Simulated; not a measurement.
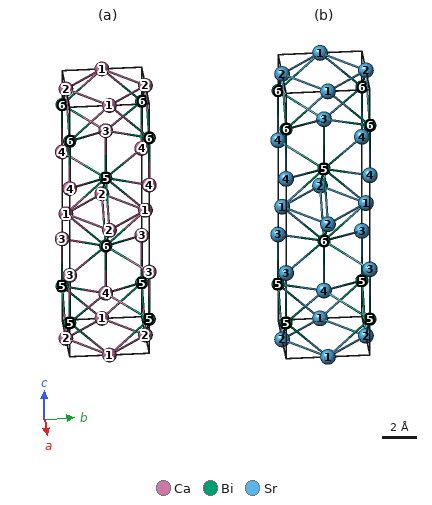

Left: solid Ca2Bi (set up in I4/mmm). Right: the same structure after one change, at the same scale. The picture is a ball-and-stick view of the conventional cell (2 times the calculation's cell), seen from a free direction. Lengths and directions refer to the drawn axes.

Theory: DFT PBEsol, scalar-relativistic, plane waves, PAW. Settings: plane-wave cutoff 420 eV; k-point mesh 10 × 10 × 10; occupations gaussian; smearing width 0.1 eV; no spin polarisation.

> What was changed?

Every calcium atom is replaced by strontium, which gives Sr$_{2}$Bi. Cell and atoms are relaxed again (to zero pressure within 0.1 GPa, forces under 0.01 eV/Å).

> And its effect?

The volume per atom goes from 32.07 to 37.85 Å³. It is metallic before and after. The drawn cell changes as follows: a = b 4.783 → 5.038 Å (+5.3 %), c 16.821 → 17.897 Å (+6.4 %); the volume changes by +18.0 %. The space group stays I4/mmm (No. 139).

Timing: of two of the runs behind this (PBEsol cell relaxation; inputs of 6 atoms), the shorter needed 2.1 min of wall time and the longer 4.4 min, on one thread of Arm Neoverse V1 or Intel Xeon 6975P-C (Granite Rapids). The hosts were shared, and the program was a development build.
